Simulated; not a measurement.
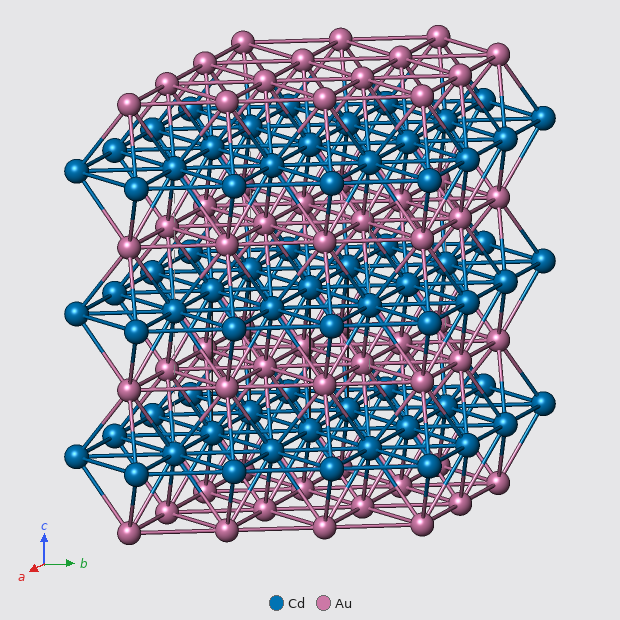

CdAu (space group P-6m2, No. 187): the input geometry of an electronic-structure calculation (not necessarily at equilibrium).

Bonds are taken as Au–Au below 3.5 Å, Au–Cd below 3.3 Å and Cd–Cd below 3.5 Å; no other contact counts. The graph is simplified in the usual way: terminal and isolated atoms are pruned, two-connected atoms become edges.

**What kind of net remains, and which atoms are its nodes?**

A uninodal 12-connected, three-periodic net: Cd and Au are 12-connected nodes.

**Name the underlying net.**

It is the hcp net, known from hexagonal close packing.

**Is the net interpenetrated?**

It is a single net, without interpenetration.

**Give the first ten terms of the coordination sequence (nodes one, two, three … edges away).**

Cd and Au: 12, 44, 96, 170, 264, 380, 516, 674, 852, 1052.

**Give the point symbol of each node (shortest cycle at each angle).**

Cd and Au: 3²⁴·4³³·5⁹.

The r2SCAN single point behind this (2 atoms in its input) took 25 s on one thread (processor not recorded). Launch command: `dft run input.yaml --threads 1 --pin off --max-ram 1228MiB --backend cpu --events-out ev --progress --plain --runs-dir out`. The program was a development build.
